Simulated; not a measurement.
**Energy of BN along a strain of the cell**

System: BN (I-4m2, 2 atoms in the cell).
Method: DFT r2SCAN, scalar-relativistic, plane waves, PAW, no spin polarisation.

The 5 runs differ only in the geometry, by a strain of the cell at fixed fractional positions. Against run 3, the strain is εxx = η and εyy = η. The structure derives from a Materials Project entry.

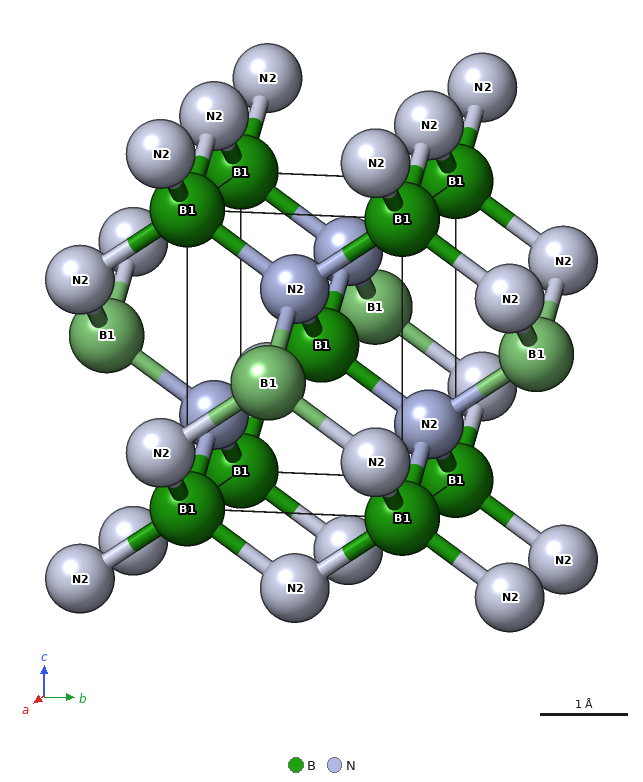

Figure 1. The structure of run 3 (ball-and-stick view of the cell 2 times as large as that of the calculation, set on its symmetry axes, seen slightly off an axis; neighbours outside the cell are drawn fainter; atoms are numbered from 1 in the order of the input). An atom can appear more than once, as a periodic image.

### Input of run 3
```yaml
crystal:
  lattice:
    - [0.0, 1.813001, 1.75861097]
    - [1.813001, 0.0, 1.75861097]
    - [1.813001, 1.813001, 0.0]
  atoms:
    - { symbol: B, position: [0.0, 0.0, 0.0] }
    - { symbol: "N", position: [0.75, 0.75, 0.75] }
basis:
  ecutwfc: 500
kpoints:
  mp_grid: { grid: [12, 12, 12] }
hamiltonian:
  xc: r2scan
scf:
  occupations: { method: gaussian, width: 0.05 }
output:
  forces: true
  stress: true
  eigenvalues: true
```

Command:
```bash
dft run input.yaml --threads 1 --pin off --max-ram 2560MiB --backend cpu --events-out ev --progress --plain --runs-dir out
```

Run 2 differs from it as follows:
```diff
-    - [0.0, 1.813001, 1.75861097]
-    - [1.813001, 0.0, 1.75861097]
-    - [1.813001, 1.813001, 0.0]
+    - [0.0, 1.785805985, 1.75861097]
+    - [1.785805985, 0.0, 1.75861097]
+    - [1.785805985, 1.785805985, 0.0]
```

### Results, with one run withheld

| run | strain parameter η (%) | free energy per atom, from the lowest run given (meV) | pressure (GPa) | gap on the mesh (eV) |
| --- | --- | --- | --- | --- |
| 1 | −3.0000 | 36.29 | 35.15 | 5.10 |
| 2 | −1.5000 | ? | ? | ? |
| 3 | 0.0000 | 0.00 | 6.85 | 4.47 |
| 4 | 1.5000 | 7.56 | −4.92 | 4.20 |
| 5 | 3.0000 | 30.25 | −15.32 | 3.95 |

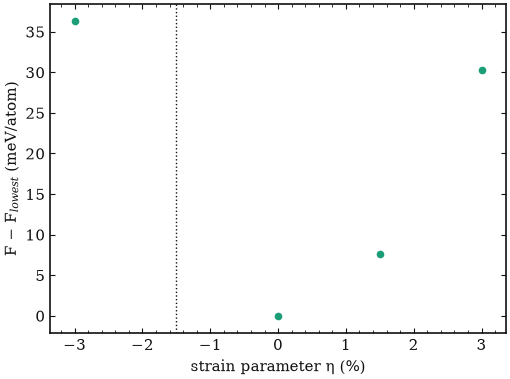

Figure 2. Free energy per atom of the runs given; the dotted line marks run 2.

Fit the runs given and predict run 2.

A quadratic polynomial in the coordinate, fitted to the 4 runs given, misses them by at most 0.44 meV per atom. With x = η − 0.3750, it reads F = 0.48011 + 1.7795 x + 3.6663 x² (meV per atom). At run 2 it gives 10.03 meV per atom, and the run itself gives 9.05. The fit has its minimum at η = 0.1323 %. The fit misses that run by 0.98 meV per atom. The gap on the mesh goes, without turning, from 5.10 eV in run 1 to 3.95 eV in run 5; run 2 has 4.77 eV. These are gaps of this functional on this mesh, which can miss the band edges; they aren't the measured gap.

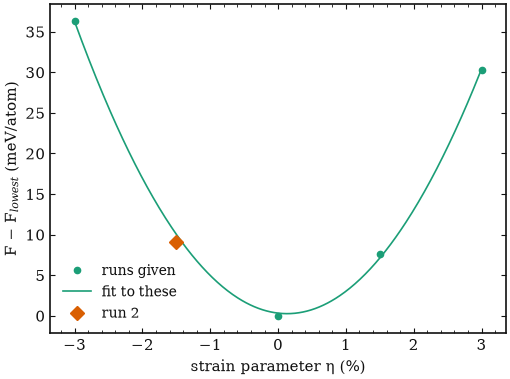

Figure 3. The fit and the withheld run.

### Output, shortened to warnings, some set-up lines, iterations and results (run 2)
```
Basis set: ecut = 500 eV, 283 PW (Γ), exchange–correlation on 80×80×80 points (64 copies of the dense FFT grid, shifted against one another)
Symmetry: 8 space group operations
k-points: 163 of 1728 (time reversal used)
Initial density: superposition of atomic densities (neutral atoms: chi_scale 0, normalization atom), corrected by the library's trained network
[...]
SCF iter   1: F=—  HF=-543.870900 eV  |F-HF|=—  |Δ(HF+E_count)|=         —  Δρ=1.13e-2  dr2=1.00e-2  dr2_τ=3.72e-1  ethr=1.77e-3  ⟨swp⟩=4.6  Hψ=8662  notcnv=0
SCF iter   2: F=—  HF=-543.969867 eV  |F-HF|=—  |Δ(HF+E_count)|=   9.90e-2  Δρ=6.77e-3  dr2=2.00e-3  dr2_τ=1.65e-4  ethr=1.26e-4  ⟨swp⟩=2.0  Hψ=3912  notcnv=0
SCF iter   3: F=—  HF=-543.970068 eV  |F-HF|=—  |Δ(HF+E_count)|=   2.01e-4  Δρ=8.69e-4  dr2=3.01e-5  dr2_τ=2.42e-5  ethr=2.50e-5  ⟨swp⟩=2.8  Hψ=2110  notcnv=0
SCF iter   4: F=—  HF=-543.970077 eV  |F-HF|=—  |Δ(HF+E_count)|=   9.00e-6  Δρ=1.12e-4  dr2=5.20e-7  dr2_τ=7.75e-8  ethr=3.77e-7  ⟨swp⟩=1.4  Hψ=1366  notcnv=0
SCF iter   5: F=-543.970078 eV  HF=-543.970078 eV  |F-HF|=3.68e-8  |Δ(HF+E_count)|=   3.81e-7  Δρ=3.27e-5  dr2=9.27e-8  dr2_τ=5.53e-9  ethr=6.50e-9  ⟨swp⟩=2.3  Hψ=1970  …
SCF iter   6: F=-543.970078 eV  HF=-543.970078 eV  |F-HF|=5.60e-10  |Δ(HF+E_count)|=   3.66e-9  Δρ=8.07e-6  dr2=2.80e-9  dr2_τ=3.18e-10  ethr=1.16e-9  ⟨swp⟩=2.7  Hψ=4854  …
SCF 1 converged in 6 iterations: F = -543.970078 eV  dr2 = 2.80e-9
SCF converged after 6 iterations
Free energy (F): -543.970078 eV
Harris-Foulkes:  -543.970078 eV  (|F-HF|=5.60e-10)
Internal energy: -543.970078 eV  (E = F + TS)
E sigma→0 (E₀):  -543.970078 eV
Fermi energy:    14.345133 eV
--- Per-component energies (eV) ---
  E_band       = 26.563459
  E_kinetic    = 189.088116
  E_local      = -170.199926  (includes V_loc(G=0)·N_el)
  E_nonlocal   = 56.342464
  E_hartree    = 48.325658
  E_xc         = -93.077501
  E_vxc        = -128.850491  (∫ρ·V_xc dr)
  E_paw        = -209.790699  (= ΣΔE_a)
  E_vpaw       = -23.506759  (= ΣTr[D̂ρ^β])
  E_aug_tail   = 0.000024  (compensation charges beyond the density's cutoff)
  E_vtau       = 7.038399  (kinetic-family band-sum trace: ∫τ·v_τ [+ j·A + Jᵃ·Aᵃ] dr)
  E_ewald      = -364.610208
  E_core_change = -0.048007  (= ΣΔE_core)
  E_smearing   = -0.000000  (= −TS)
  E_closure    = 0.000000  (closes the sum)
  Σ components = -543.970078   (vs F -543.970078, Δ=0.00e0)
--- Forces (eV/Å), atoms counted from 1 ---
  atom   1  B     -0.00000000    -0.00000000     0.00000000
  atom   2  N      0.00000000     0.00000000     0.00000000
  max |Σ_I F_I| component: 3.33e-16 eV/Å
--- Stress (GPa, compression-positive) ---
       16.761602       0.000000       0.000000
       -0.000000      16.761602       0.000000
        0.000000       0.000000      26.925221
  P = ⅓ Tr σ = 20.1495 GPa (201.495 kbar)
```

Cost: 5 timed runs behind this (r2SCAN single point; inputs of 2 atoms) took 3.6 to 9 s of wall time each (median 7.3 s), on one thread of Intel Xeon at 2.5 GHz (Skylake/Cascade Lake). The hosts were shared, and the program was a development build.
